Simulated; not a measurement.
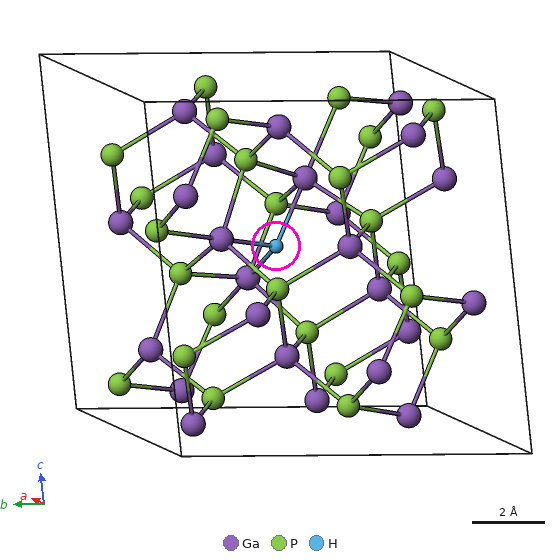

The crystal in a ball-and-stick representation, seen from a general direction. The edges of the supercell are marked. The host is GaP, in a cell of 48 sites, and the cell carries a charge of -1. A ring marks the defect's site.

**What kind of defect was put in?**

An interstitial hydrogen atom. It is bonded to three Ga in a trigonal pyramidal arrangement at about 2.1 Å.

The atoms were relaxed in the host's cell with DFT PBE, scalar-relativistic, plane waves, PAW.

Run time: the PBE relaxation behind this took 1.8 min of wall time on 4 threads of Intel Xeon 6975P-C (Granite Rapids). Shared machine; development build.
